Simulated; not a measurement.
# Calculations on GaSb3

## 1. A change

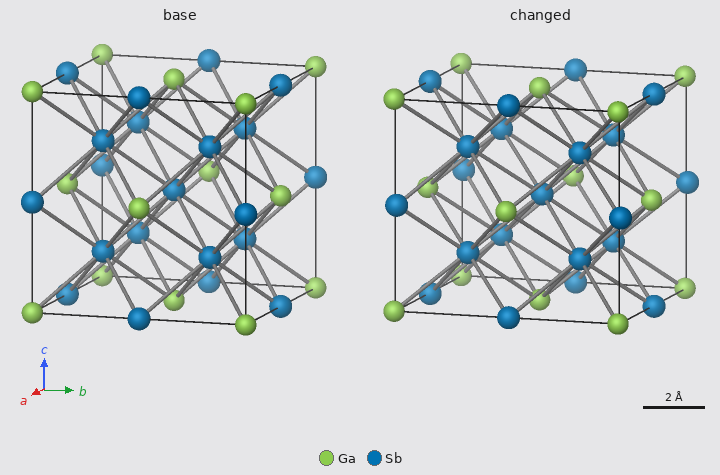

Left: a symmetric starting cell of GaSb3. Right: the same structure after one change, at the same scale. The picture is a ball-and-stick view of the conventional cell (4 times the calculation's cell), seen slightly off an axis. Lengths and directions refer to the drawn axes.

These are results of DFT PBE, scalar-relativistic, plane waves, PAW, not measurements. Settings: plane-wave cutoff 420 eV; k-point mesh 10 × 10 × 10; occupations gaussian; smearing width 0.1 eV; no spin polarisation.

What was changed?

Answer. The cell is strained by +4.9 % along b and −4.1 % across it (volume −3.5 %) and atoms are displaced by up to 0.05 Å (root mean square over those that move 0.04 Å) relative to the cell: Ga 0.04 Å along −b. No relaxation follows. The starting cell wasn't computed here and needn't be at equilibrium, so the pressure needn't be due to the change alone.

And its effect?

Answer. Near-neighbour distances before and after: Sb–Sb 3.231 → 3.168 to 3.230 Å, Ga–Sb 3.231 → 3.175 to 3.222 Å. The space group (tolerance 0.01 Å) goes from Fm-3m (No. 225) to I4mm (No. 107). The pressure is 1.6 GPa (not all of it need come from the change, since the unchanged cell can be under pressure at this level too). The principal stresses (compression positive) are 0.1 GPa along b and 2.3 GPa across it. The largest force is 0.15 eV/Å, on a Sb atom. The forces mostly point back along the displacements (cosine −0.95).

## 2. A change

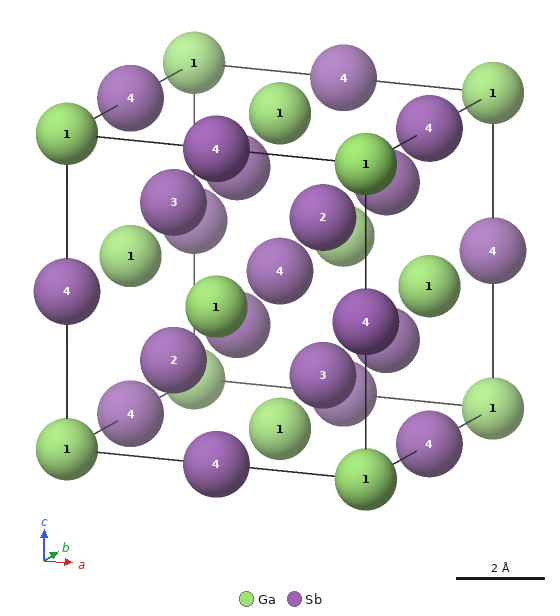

Reference structure: a symmetric starting cell of GaSb3. A spheres-only model of the conventional cell (4 times the calculation's cell), seen slightly off an axis. Lengths and directions refer to the drawn axes.

Computed with DFT PBE, scalar-relativistic, plane waves, PAW. (plane-wave cutoff 420 eV; k-point mesh 10 × 10 × 10; occupations gaussian; smearing width 0.1 eV; no spin polarisation)

Change: All lengths are scaled by −3.9 % (volume −11.3 %), the atoms keeping their fractional coordinates. No relaxation follows. The starting cell wasn't computed here and needn't be at equilibrium, so the pressure needn't be due to the change alone.

What is the effect?

Answer. The pressure is 7.3 GPa (not all of it need come from the change, since the unchanged cell can be under pressure at this level too). All forces vanish by symmetry. Among the bonded contacts that change: Ga–Sb 3.231 → 3.104 Å, Sb–Sb 3.231 → 3.104 Å. The space group stays Fm-3m (No. 225).

The changed structure in the same view:

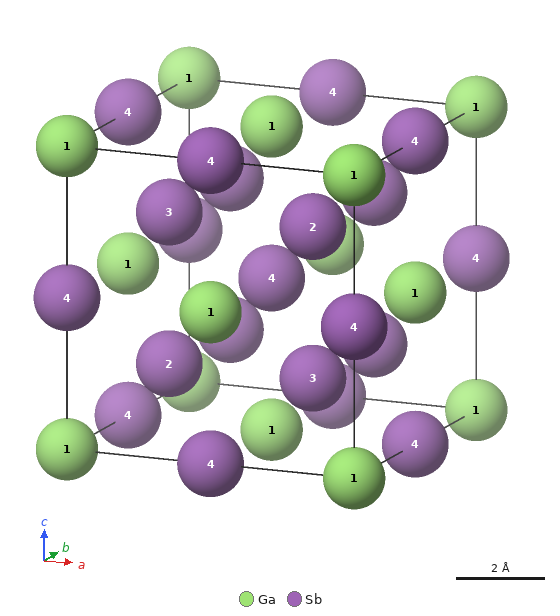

## 3. Distortion

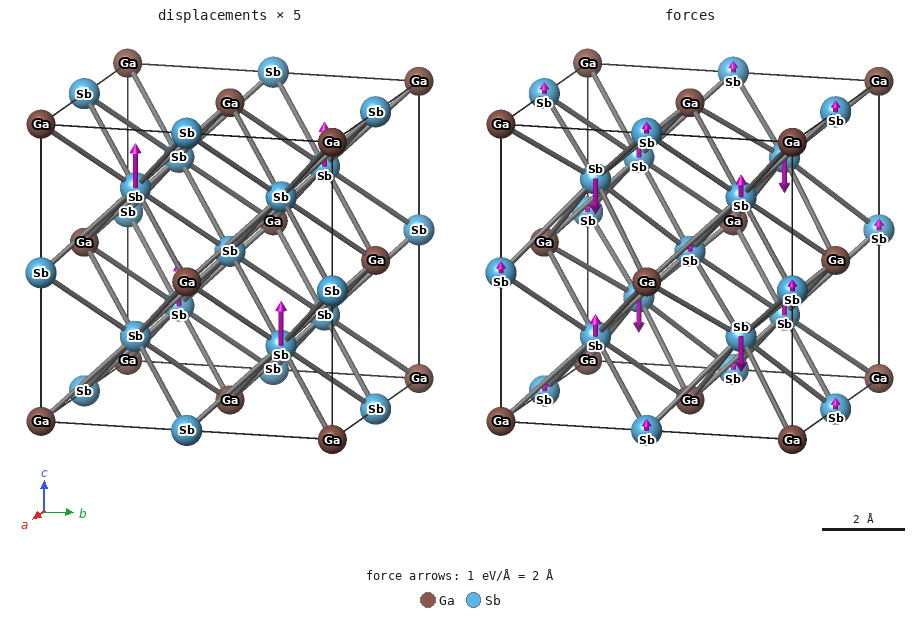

Left: a symmetric starting cell of GaSb$_{3}$, with purple arrows for the displacements applied to it. Right: the displaced structure with the computed forces. Style: ball-and-stick. Shown: the conventional cell (4 times the calculation's cell), slightly off an axis. Lengths and directions refer to the drawn axes.

Method: DFT PBE, scalar-relativistic, plane waves, PAW. Set-up: plane-wave cutoff 420 eV; k-point mesh 8 × 8 × 8; occupations gaussian; smearing width 0.1 eV; no spin polarisation.

Question: How do the forces relate to the distortion?

Answer: A single atom, Sb, is moved by 0.22 Å along +c. No relaxation follows. The starting cell wasn't computed here and needn't be at equilibrium, so the pressure needn't be due to the change alone. The pressure is −0.3 GPa (not all of it need come from the change, since the unchanged cell can be under pressure at this level too). The principal stresses (compression positive) are 0.2 GPa along [1 1 0], −0.4 GPa along c, −0.8 GPa along [1 −1 0]. The largest force is 0.45 eV/Å, on a Sb atom. The forces mostly point back along the displacements (cosine −0.82). Among the bonded contacts that change: Ga–Sb 3.231 → 3.106 to 3.366 Å, Sb–Sb 3.231 → 3.106 to 3.366 Å. The space group (tolerance 0.01 Å) goes from Fm-3m (No. 225) to Imm2 (No. 44).

## 4. Distortion

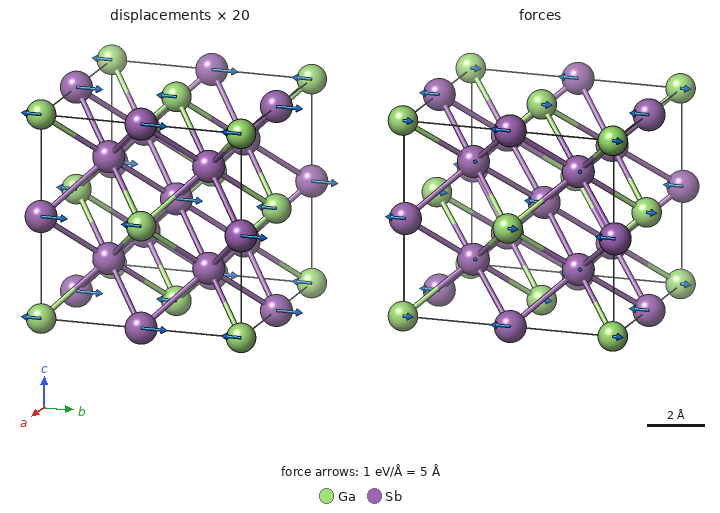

Left: a symmetric starting cell of GaSb3, with blue arrows for the displacements applied to it (without the part that the change of the cell carries along). Right: the displaced structure with the computed forces. Besides, the cell is strained by +4.9 % along b and −4.1 % across it (volume −3.5 %). Style: ball-and-stick. Shown: the conventional cell (4 times the calculation's cell), slightly off an axis. Lengths and directions refer to the drawn axes.

Method: DFT PBE, scalar-relativistic, plane waves, PAW. Settings: plane-wave cutoff 420 eV; k-point mesh 10 × 10 × 10; occupations gaussian; smearing width 0.1 eV; no spin polarisation.

### Describe the distortion and the response.

Atoms are displaced by up to 0.05 Å (root mean square over those that move 0.04 Å) relative to the cell: Ga 0.04 Å along −b. No relaxation follows. The starting cell wasn't computed here and needn't be at equilibrium, so the pressure needn't be due to the change alone. Among the bonded contacts that change: Sb–Sb 3.231 → 3.168 to 3.230 Å, Ga–Sb 3.231 → 3.175 to 3.222 Å. The space group (tolerance 0.01 Å) goes from Fm-3m (No. 225) to I4mm (No. 107). The pressure is 1.6 GPa (not all of it need come from the change, since the unchanged cell can be under pressure at this level too). The principal stresses (compression positive) are 0.1 GPa along b and 2.3 GPa across it. The largest force is 0.15 eV/Å, on a Sb atom. The forces mostly point back along the displacements (cosine −0.95).

Run times: 3 timed runs behind this (PBE single point; inputs of 4 atoms) took 8.3 to 31 s of wall time each, on one thread (processor not recorded). Launch command: `dft run input.yaml --threads 1 --pin off --max-ram 1331MiB --backend cpu --events-out ev --progress --plain --runs-dir out`. The program was a development build.
